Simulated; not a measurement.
## Energy of MgO along a shift of atoms along one path

System: MgO (4 atoms in the cell).
Method: DFT PBEsol, scalar-relativistic, plane waves, PAW, no spin polarisation.

The 7 runs differ only in the geometry, by a shift of atoms along one path in a fixed cell. The shift s is measured from run 4: Mg1 moves along the Cartesian direction (0.00, 1.00, 0.00), and Mg2, O3 and O4 with it in fixed proportion. The structure derives from an entry of the Crystallography Open Database.

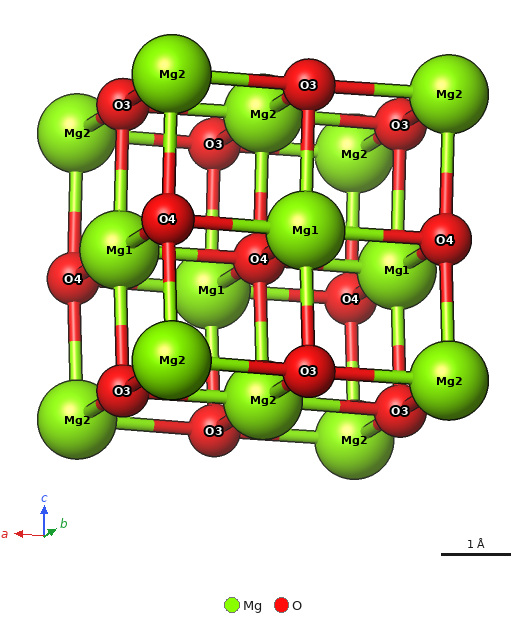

Figure 1. The structure of run 4 (ball-and-stick view of the cell 2 times as large as that of the calculation, set on its symmetry axes, seen at an oblique angle; atoms are numbered from 1 in the order of the input). An atom can appear more than once, as a periodic image.

**Input of run 4**
```yaml
crystal:
  lattice:
    - [0.0, -2.13515, -2.13515]
    - [0.0, 2.13515, -2.13515]
    - [4.2703, 0.0, 0.0]
  atoms:
    - { symbol: Mg, position: [0.4736552467, 0.5263447533, 0.5] }
    - { symbol: Mg, position: [0.0263447533, -0.0263447533, 0.0] }
    - { symbol: O, position: [0.5119137226, 0.4880862774, 0.0] }
    - { symbol: O, position: [-0.0119137226, 0.0119137226, 0.5] }
basis:
  ecutwfc: 420
kpoints:
  mp_grid: { grid: [8, 8, 6] }
hamiltonian:
  xc: pbesol
scf:
  occupations: { method: gaussian, width: 0.05 }
output:
  forces: true
  stress: true
  eigenvalues: true
```

Command:
```bash
dft run input.yaml --threads 2 --pin off --max-ram 5120MiB --backend cpu --events-out ev --progress --plain --runs-dir out
```

Run 6 differs from it as follows:
```diff
-    - { symbol: Mg, position: [0.4736552467, 0.5263447533, 0.5] }
-    - { symbol: Mg, position: [0.0263447533, -0.0263447533, 0.0] }
-    - { symbol: O, position: [0.5119137226, 0.4880862774, 0.0] }
-    - { symbol: O, position: [-0.0119137226, 0.0119137226, 0.5] }
+    - { symbol: Mg, position: [0.4473104934, 0.5526895066, 0.5] }
+    - { symbol: Mg, position: [0.0526895066, -0.0526895066, 0.0] }
+    - { symbol: O, position: [0.5238274452, 0.4761725548, 0.0] }
+    - { symbol: O, position: [-0.0238274452, 0.0238274452, 0.5] }
```

**Results, with one run withheld**

```csv
run,shift s of Mg1 (Å),"free energy per atom, from the lowest run given (meV)",pressure (GPa),gap on the mesh (eV),force along the path (eV/Å)
1,−0.4125,177.49,−2.46,3.96,4.962
2,−0.0750,0.00,−5.71,4.24,−0.579
3,−0.0375,8.16,−5.56,4.23,−1.163
4,0.0000,21.83,−5.32,4.21,−1.756
5,0.0750,66.16,−4.52,4.14,−2.983
6,0.1125,?,?,?,?
7,0.1500,134.17,−3.27,4.03,−4.283
```

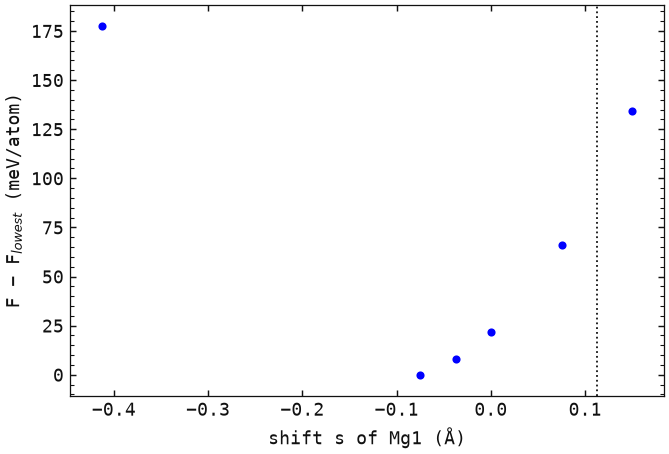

Figure 2. Free energy per atom of the runs given; the dotted line marks run 6.

What should run 6 give?

A cubic polynomial in the coordinate, fitted to the 6 runs given, misses them by at most 0.13 meV per atom. With x = s + 0.0500, it reads F = 4.7844 + 237.6 x + 2018.6 x² + 134.95 x³ (meV per atom). At run 6 it gives 97.28 meV per atom, and the run itself gives 97.12. The slope of the fit gives a force −dF/ds of −3.617 eV/Å along the path (summed over the atoms that move), and the printed forces give −3.624 eV/Å. The fit has its minimum at s = −0.1092 Å. The gap on the mesh lies between 3.96 eV (run 1) and 4.24 eV (run 2); run 6 has 4.09 eV. These are gaps of this functional on this mesh, which can miss the band edges; they aren't the measured gap.

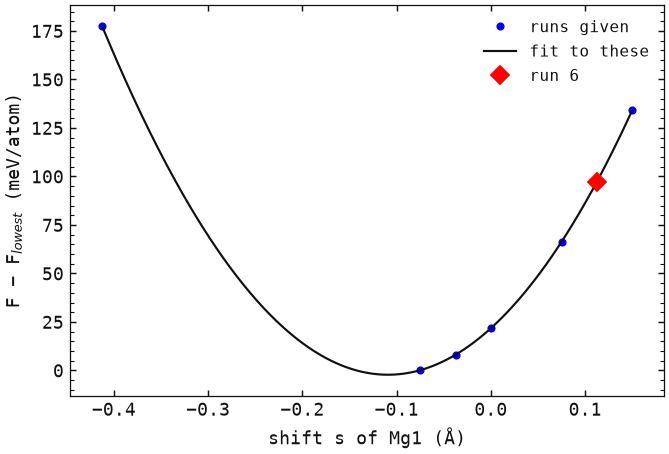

Figure 3. The fit and the withheld run.

**Output, shortened to warnings, some set-up lines, iterations and results (run 6)**
```
Basis set: ecut = 420 eV, 727 PW (Γ), exchange–correlation on 48×48×60 points (8 copies of the dense FFT grid, shifted against one another)
Symmetry: 8 space group operations
k-points: 84 of 384
Initial density: superposition of atomic densities (neutral atoms: chi_scale 0, normalization atom), corrected by the library's trained network
[...]
SCF iter   1: F=—  HF=-4951.335083 eV  |F-HF|=—  |Δ(HF+E_count)|=         —  Δρ=1.46e-2  dr2=6.77e-2  ethr=1.77e-3  ⟨swp⟩=5.6  Hψ=7646  notcnv=0
SCF iter   2: F=—  HF=-4951.316088 eV  |F-HF|=—  |Δ(HF+E_count)|=   1.90e-2  Δρ=2.66e-3  dr2=2.76e-3  ethr=2.12e-4  ⟨swp⟩=2.0  Hψ=2965  notcnv=0
SCF iter   3: F=—  HF=-4951.315431 eV  |F-HF|=—  |Δ(HF+E_count)|=   6.58e-4  Δρ=6.65e-4  dr2=9.00e-5  ethr=8.62e-6  ⟨swp⟩=2.1  Hψ=2304  notcnv=0
SCF iter   4: F=—  HF=-4951.315310 eV  |F-HF|=—  |Δ(HF+E_count)|=   1.21e-4  Δρ=7.48e-5  dr2=1.30e-6  ethr=2.81e-7  ⟨swp⟩=2.0  Hψ=2297  notcnv=0
SCF iter   5: F=-4951.315310 eV  HF=-4951.315310 eV  |F-HF|=7.75e-9  |Δ(HF+E_count)|=   2.21e-7  Δρ=1.08e-5  dr2=1.48e-8  ethr=4.07e-9  ⟨swp⟩=2.3  Hψ=2967  notcnv=0
SCF iter   6: F=-4951.315310 eV  HF=-4951.315310 eV  |F-HF|=8.73e-10  |Δ(HF+E_count)|=   1.23e-8  Δρ=2.04e-6  dr2=8.32e-10  ethr=4.62e-11  ⟨swp⟩=2.0  Hψ=5719  notcnv=0
SCF 1 converged in 6 iterations: F = -4951.315310 eV  dr2 = 8.32e-10
SCF converged after 6 iterations
Free energy (F): -4951.315310 eV
Harris-Foulkes:  -4951.315310 eV  (|F-HF|=8.73e-10)
Internal energy: -4951.315310 eV  (E = F + TS)
E sigma→0 (E₀):  -4951.315310 eV
Fermi energy:    9.626030 eV
--- Per-component energies (eV) ---
  E_band       = -601.730821
  E_kinetic    = 507.693652
  E_local      = -3261.188777  (includes V_loc(G=0)·N_el)
  E_nonlocal   = 287.447945
  E_hartree    = 1126.948237
  E_xc         = -207.079286
  E_vxc        = -266.782322  (∫ρ·V_xc dr)
  E_paw        = -866.163742  (= ΣΔE_a)
  E_vpaw       = -122.801424  (= ΣTr[D̂ρ^β])
  E_aug_tail   = 0.004918  (compensation charges beyond the density's cutoff)
  E_ewald      = -2539.166558
  E_core_change = 0.188300  (= ΣΔE_core)
  E_smearing   = -0.000000  (= −TS)
  E_closure    = 0.000000  (closes the sum)
  Σ components = -4951.315310   (vs F -4951.315310, Δ=0.00e0)
--- Forces (eV/Å), atoms counted from 1 ---
  atom   1  Mg     0.00000000    -1.63636270     0.00000000
  atom   2  Mg     0.00000000     1.63636270     0.00000000
  atom   3  O      0.00000000     0.38788452     0.00000000
  atom   4  O      0.00000000    -0.38788452     0.00000000
  max |Σ_I F_I| component: 2.22e-16 eV/Å
--- Stress (GPa, compression-positive) ---
       -2.179406       0.000000       0.000000
        0.000000      -1.775851       0.000000
        0.000000       0.000000      -7.911610
  P = ⅓ Tr σ = -3.9556 GPa (-39.556 kbar)
```

Run times: 7 timed runs behind this (PBEsol single point; inputs of 4 atoms) took 2.6 to 2.7 s of wall time each (median 2.7 s), on 2 threads of Arm Neoverse N1. The hosts were shared, so the times are rough. The program was a development build.
